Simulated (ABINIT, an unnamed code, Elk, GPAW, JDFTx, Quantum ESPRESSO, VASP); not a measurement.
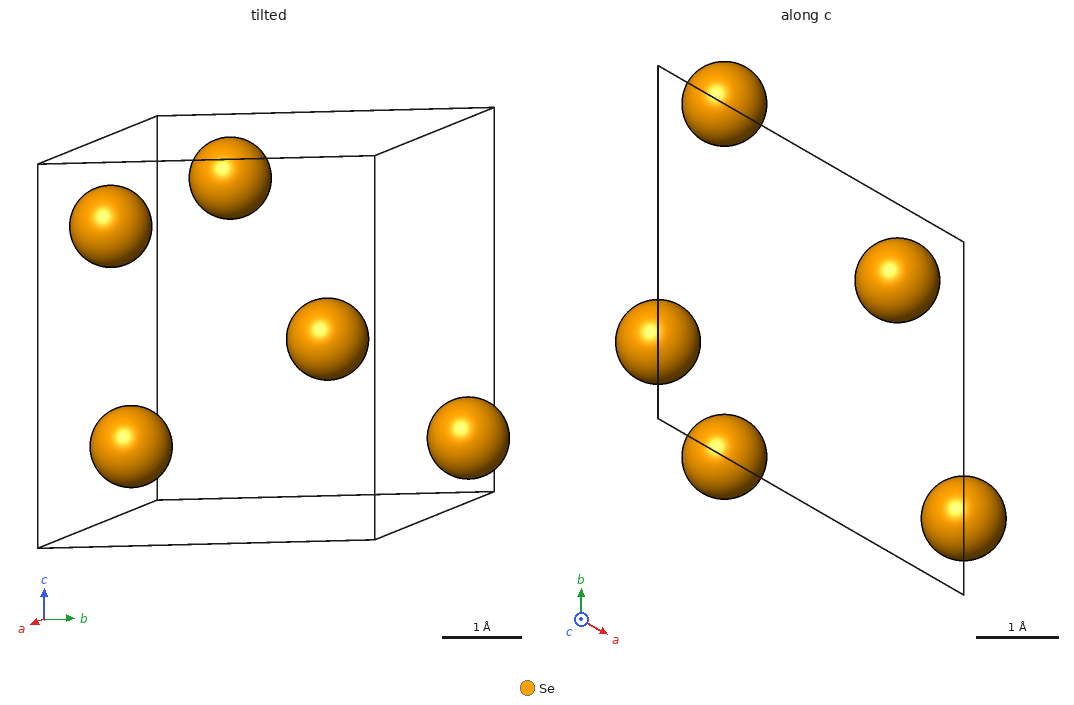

Se, space group P3₂21 (No. 154), a = 4.355 Å, b = 4.355 Å, c = 4.949 Å, α = 90.00°, β = 90.00°, γ = 120.00°. The image is a ball-and-stick drawing of a crystal, viewed slightly off an axis and along the c axis. The edges of the conventional unit cell are marked. The cell is a structure as deposited in the Crystallography Open Database.

One fixed geometry in seven programs or potential sets. Alike in all runs: functional PBE; k mesh 7 × 7 × 6 on the run's cell of 3 atoms; occupations fermi-dirac, width 0.05 eV; no spin polarisation; no spin-orbit coupling. A dash marks a pressure that wasn't computed or isn't reliable.

| program | gap (eV) | pressure (GPa) |
| --- | --- | --- |
| ABINIT (JTH PAW PBE v2.0) | 1.17 | 5.5 |
| Elk (all-electron) | 1.17 | - |
| unnamed-code LAPW (all-electron) | ? | ? |
| GPAW (PAW data 1.2.1) | 1.15 | 5.6 |
| JDFTx (PseudoDojo 0.5 standard) | 1.16 | 5.6 |
| VASP (PBE potentials, release 64 Se) | 1.16 | 5.7 |
| Quantum ESPRESSO (SSSP 1.3 efficiency) | 1.16 | 5.5 |

What does unnamed-code LAPW (all-electron) give?

A gap of 1.18 eV and a pressure of 5.5 GPa. The other rows span 1.15 to 1.17 eV and 5.5 to 5.7 GPa.

Gaps are the least found on the k-mesh; a mesh with odd divisions misses some points on the zone boundary, so where the band edges lie there the true gap is smaller. Plane-wave pressures hold the error of each finite cutoff.

Run times:

|  | ABINIT | Elk | unnamed code | GPAW | JDFTx | VASP | Quantum ESPRESSO |
| --- | --- | --- | --- | --- | --- | --- | --- |
| wall time | - | - | 53 s | - | - | - | - |
| run on | 1 thread | 4 threads | 2 threads | 1 thread | 1 thread | 1 core | 1 thread |
| processor | Arm Neoverse V1 | Arm Neoverse V2 | Intel Xeon at 2.5 GHz (Skylake/Cascade Lake) | Intel Xeon 6975P-C (Granite Rapids) | Arm Neoverse V2 | Intel Xeon Platinum 8488C (Sapphire Rapids) | Intel Xeon Platinum 8259CL (Skylake/Cascade Lake) |
| launch command | `abinit run.abi > log 2>&1` | `OMP_NUM_THREADS=4 elk` | `dft run input.yaml --threads 2 --pin off --max-ram 6144MiB --backend cpu --events-out ev --progress --plain --runs-dir out` | `OMP_NUM_THREADS=1 python run.py` | `jdftx -c 1 -i Se.in -o Se.out` | `mpirun -np 1 vasp_std > vasp.out` | several commands |

Each run was timed once on a host shared with other jobs, which can slow it. A run may also have computed things that aren't shown. The unnamed code was a development build. Quantum ESPRESSO was version 7.5.
